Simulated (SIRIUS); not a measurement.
## A series of single points on HgS

System: HgS (F-43m, 2 atoms in the cell).
Method: Kohn-Sham DFT of a periodic cell, PBE, dojo-sr-pbe-0.4.1-standard, no spin polarisation (SIRIUS 7.10.0).

The 7 runs differ only in the geometry, by an even scaling of the cell at fixed fractional positions. The structure derives from an entry of the Crystallography Open Database.

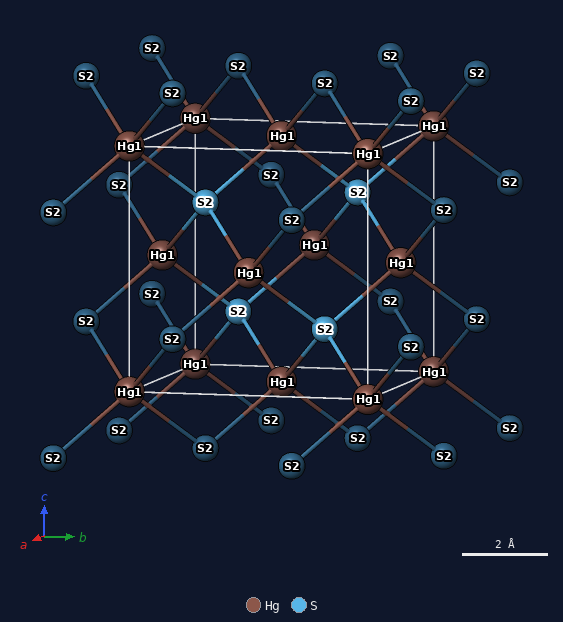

Figure 1. The structure of run 4 (ball-and-stick view of the cell 4 times as large as that of the calculation, set on its symmetry axes, seen slightly off an axis; neighbours outside the cell are drawn fainter; atoms are numbered from 1 in the order of the input).

### Input of run 4
```
{
  "control": {
    "processing_unit": "cpu",
    "verbosity": 2,
    "num_bands_to_print": 21,
    "print_forces": true,
    "print_stress": true
  },
  "parameters": {
    "electronic_structure_method": "pseudopotential",
    "xc_functionals": ["XC_GGA_X_PBE", "XC_GGA_C_PBE"],
    "gk_cutoff": 8.2,
    "pw_cutoff": 16.4,
    "ngridk": [8, 8, 8],
    "shiftk": [0, 0, 0],
    "smearing": "fermi_dirac",
    "smearing_width": 0.0018374661,
    "num_bands": 21,
    "num_mag_dims": 0,
    "num_dft_iter": 100,
    "energy_tol": 1e-08,
    "density_tol": 1e-06
  },
  "iterative_solver": {
    "type": "davidson",
    "min_tolerance": 1e-10
  },
  "mixer": {
    "type": "anderson",
    "beta": 0.7,
    "max_history": 8
  },
  "settings": {
    "tol_ne": 1e-10
  },
  "unit_cell": {
    "lattice_vectors": [
      [0.0, 5.529055181736, 5.529055181736],
      [5.529055181736, 0.0, 5.529055181736],
      [5.529055181736, 5.529055181736, 0.0]
    ],
    "atom_coordinate_units": "lattice",
    "atom_types": ["Hg", "S"],
    "atom_files": {
      "S": "S.json",
      "Hg": "Hg.json"
    },
    "atoms": {
      "Hg": [
        [0.0, 0.0, 0.0]
      ],
      "S": [
        [0.75, 0.75, 0.75]
      ]
    }
  }
}
```

Command:
```bash
upf_to_json S.upf
upf_to_json Hg.upf
OMP_NUM_THREADS=1 sirius.scf --input=sirius.json --output=out.json --task=0
```

Run 3 differs from it as follows:
```diff
-      [0.0, 5.529055181736, 5.529055181736],
-      [5.529055181736, 0.0, 5.529055181736],
-      [5.529055181736, 5.529055181736, 0.0]
+      [0.0, 5.491946310652, 5.491946310652],
+      [5.491946310652, 0.0, 5.491946310652],
+      [5.491946310652, 5.491946310652, 0.0]
```

### Results, with one run withheld

| run | volume per atom (Å³) | free energy per atom, from the lowest run given (meV) | pressure (GPa) |
| --- | --- | --- | --- |
| 1 | 23.544 | 82.47 | 9.15 |
| 2 | 24.045 | 56.78 | 7.29 |
| 3 | 24.546 | ? | ? |
| 4 | 25.047 | 21.30 | 4.15 |
| 5 | 25.548 | 10.40 | 2.82 |
| 6 | 26.049 | 3.44 | 1.63 |
| 7 | 26.550 | 0.00 | 0.57 |

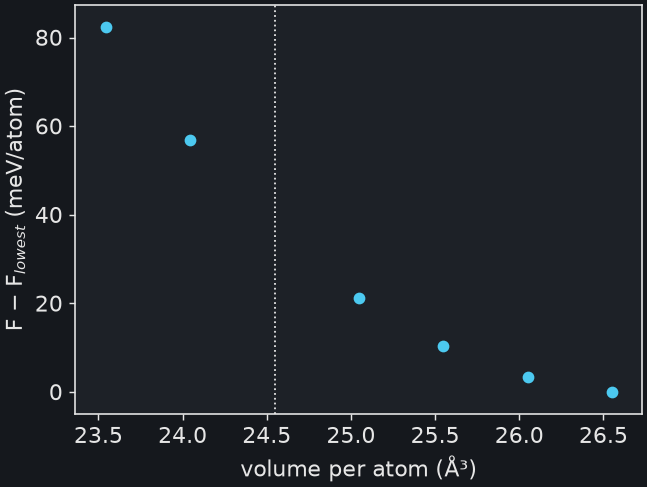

Figure 2. Free energy per atom of the runs given; the dotted line marks run 3.

What should run 3 give?

A cubic polynomial in V^(−2/3) (the Birch–Murnaghan form), fitted to the 6 runs given, misses them by under 0.01 meV per atom. With x = V^(−2/3) − 0.11667 Å⁻², it reads F = 20.109 + 8117 x + 8.1349e+05 x² + 2.9989e+06 x³ (meV per atom). At run 3 it gives 36.59 meV per atom, and the run itself gives 36.59. The slope of the fit gives a pressure −dF/dV of 5.64 GPa there, and the run prints 5.63 GPa. The fit has no minimum inside this range.

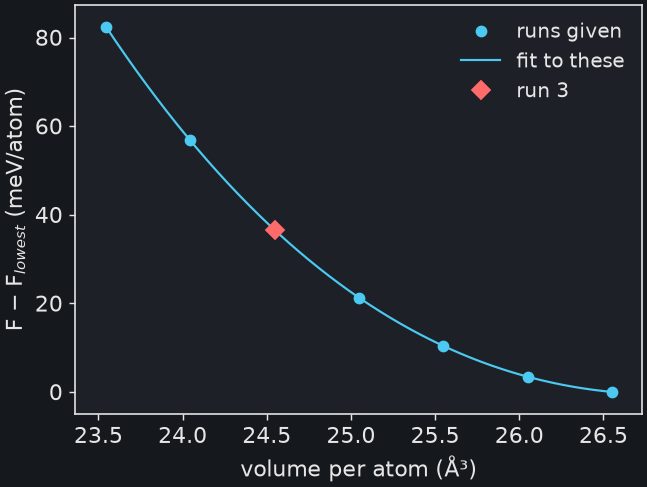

Figure 3. The fit and the withheld run.

### Some lines of the output (run 3)
```
[...]
[find] Total energy                   :    -177.66482952 (Ha),    -355.32965905 (Ry)
[find] Free energy (E-TS)             :    -177.66485169 (Ha),    -355.32970337 (Ry)
[find] Efermi                         :       0.32098258
[find] Total energy                   :    -177.66482954 (Ha),    -355.32965907 (Ry)
[find] Free energy (E-TS)             :    -177.66485170 (Ha),    -355.32970340 (Ry)
[find] Efermi                         :       0.32098506
[find] Total energy                   :    -177.66482954 (Ha),    -355.32965908 (Ry)
[find] Efermi                         :       0.32098514
[find] Free energy (E-TS)             :    -177.66485170 (Ha),    -355.32970341 (Ry)
[find] Efermi                         :       0.32098479
[find] Efermi                         :       0.32098520
[find] Efermi                         :       0.32098515
[find] Efermi                         :       0.32098517
[find] Efermi                         :       0.32098521
```

Notes: Spin–orbit coupling is left out, which matters for Hg.

Cost: 7 timed runs behind this (PBE single point; inputs of 2 atoms) needed 67 to 74 s of wall time each (median 72 s), on one thread of Arm Neoverse V1. The hosts were shared with other jobs.
